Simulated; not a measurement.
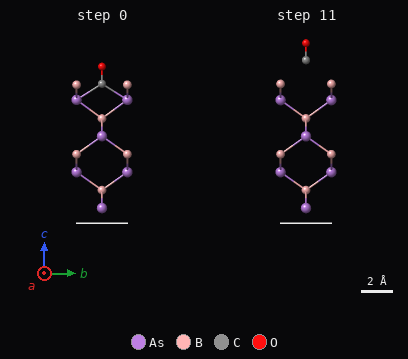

The structure of a slab of composition B₄As₄CO (cut from the F-43m phase) before (left) and after (right) a constrained relaxation, at one scale.

The picture is a ball-and-stick view of the 2 × 1 repeat of the cell, outlined in the plane, without the vacuum, seen along the a axis.

Case: CO put at a hollow B-B site. The slab is the (1 0 0) face of BAs with CO on it. 4 atoms are held fixed.

Method: DFT r2SCAN, scalar-relativistic, plane waves, PAW.

The input:
```yaml
crystal:
  lattice:
    - [3.382681739, 0.0, 0.0]
    - [0.0, 3.382681739, 0.0]
    - [0.0, 0.0, 28.5217101868]
  atoms:
    - { symbol: As, position: [0.0, 0.5, 0.2980185951] }
    - { symbol: B, position: [0.5, 0.5, 0.3399501129] }
    - { symbol: As, position: [0.5, 0.0, 0.3818816307] }
    - { symbol: B, position: [0.0, 0.0, 0.4238131485] }
    - { symbol: As, position: [0.0, 0.5, 0.4659111234] }
    - { symbol: B, position: [0.5, 0.5, 0.5071050394] }
    - { symbol: As, position: [0.5, 0.0, 0.5506455427] }
    - { symbol: B, position: [0.0, 0.0, 0.5859789119] }
    - { symbol: C, position: [0.5, 0.5, 0.5880825725] }
    - { symbol: O, position: [0.5, 0.5, 0.6284027354] }
basis:
  ecutwfc: 500
kpoints:
  mp_grid: { grid: [8, 8, 1] }
hamiltonian:
  xc: r2scan
scf:
  occupations: { method: gaussian, width: 0.05 }
output:
  forces: true
  eigenvalues: true
  write_density: true
  write_potential: true
  elf: true
  volumetric_format: npy
relax:
  adjacent_minimum: "off"
  f_tol: 0.03
  max_steps: 70
  constraints: [{ sites: [0, 1, 2, 3] }]
efield:
  axis: 3
  dipole_correction: true
  ramp_width: 0.04
```

Command:
```bash
dft run input.yaml --threads 2 --pin off --max-ram 5120MiB --backend cpu --events-out ev --progress --plain --runs-dir out
```

**Summarise the run.**

The energy falls by 4.449 eV per cell of the calculation in 11 geometry steps. The largest force component goes from 4.6 to 0.0087 eV/Å. The atom that moves furthest is C9 (1.58 Å along the normal (+c)). By element the largest moves are C 1.58 Å, O 1.56 Å, B 0.05 Å, As 0.02 Å. The cell doesn't change. Some distances before and after: As7–C9 2.000 → 3.154 Å, As7–B8 1.969 → 2.005 Å, C9–O10 1.150 → 1.134 Å, B6–As7 2.098 → 2.085 Å. Bonds break, among them: As7–C9 (2.00 → 3.15 Å). Bond angles that change, for instance: As7–B8–As7 118.4° → 115.0°, B8–As7–B8 118.4° → 115.0°.

Limits of the set-up: the periodic images lie only 3.4 Å apart, so the values are limited by the cell's size.

The r2SCAN relaxation behind this (10 atoms in its input) took 2.9 min on 2 threads of AMD EPYC 9R45 (Zen 5), with a peak memory of 1.4 GiB. The host was shared, so the time is rough. The program was a development build.
